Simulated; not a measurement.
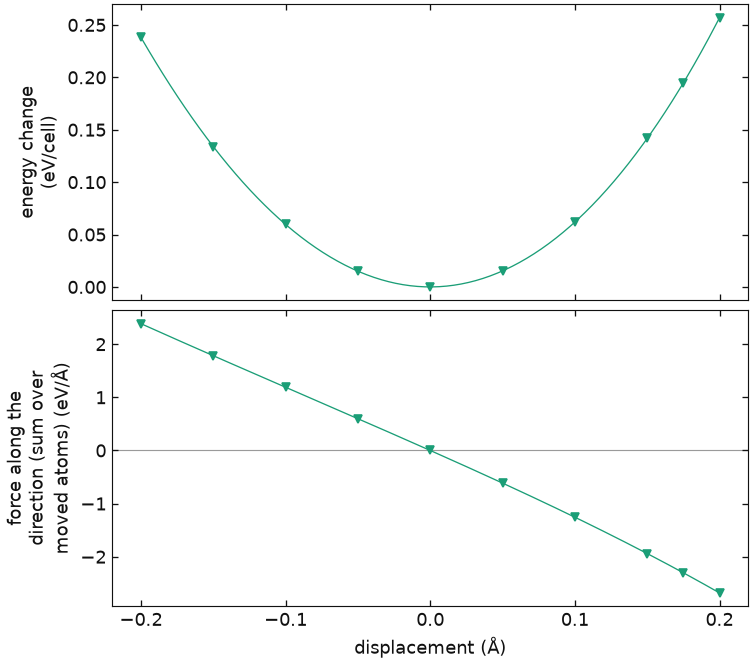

Plotted: energy change and force along the direction (sum over moved atoms) against displacement for SiNi, space group P2_13 (No. 198).

The given structure:
```yaml
crystal:
  lattice:
    - [4.46798, 0.00000, 0.00000]
    - [0.00000, 4.46798, 0.00000]
    - [0.00000, 0.00000, 4.46798]
  atoms:
    - { symbol: Si, position: [0.84646, 0.84646, 0.84646] }
    - { symbol: Si, position: [0.65354, 0.15354, 0.34646] }
    - { symbol: Si, position: [0.34646, 0.65354, 0.15354] }
    - { symbol: Si, position: [0.15354, 0.34646, 0.65354] }
    - { symbol: Ni, position: [0.14899, 0.14899, 0.14899] }
    - { symbol: Ni, position: [0.35101, 0.85101, 0.64899] }
    - { symbol: Ni, position: [0.64899, 0.35101, 0.85101] }
    - { symbol: Ni, position: [0.85101, 0.64899, 0.35101] }
```

How it was computed, with an electronic-structure code: one atom of a crystal moved along a line, all else fixed, by plane-wave density functional theory with PAW datasets, free energies less that of the undisturbed cell; scalar-relativistic. Level: PBEsol, no spin polarisation.

| setting | value |
| --- | --- |
| wave cutoff | 420 eV |
| k mesh | 10×10×10 |
| occupations | Gaussian |
| smearing width | 0.15 eV |
| k shift | (0, 0, 0) (mesh steps) |
| start | relaxed |
| moved atom | 1 |
| direction | (0.5774, 0.5774, 0.5774) (Cartesian unit vector) |

Question: Is the starting structure at a minimum along this coordinate?

Answer: Yes: the energy rises on both sides of the starting structure, which is therefore a minimum along this path.

Question: What does the force along the direction (sum over moved atoms) do across the range?

Answer: It falls from 2.39 eV/Å at displacement −0.200 Å to −2.68 eV/Å at 0.200 Å, and changes sign near 0.000 Å.

Keep in mind: no spin polarisation, a magnetic state may lie lower.

Timing: 10 of the runs behind this (PBEsol single point; inputs of 8 atoms) took 14 to 42 s of wall time each (median 32 s), on 2 threads of Intel Xeon Platinum 8259CL (Skylake/Cascade Lake) or virtual AMD Turin (Zen 5). Launch command: `dft run input.yaml --threads 2 --pin off --max-ram 5120MiB --backend cpu --events-out ev --progress --plain --runs-dir out`. The hosts were shared, so the times are rough. The program was a development build.
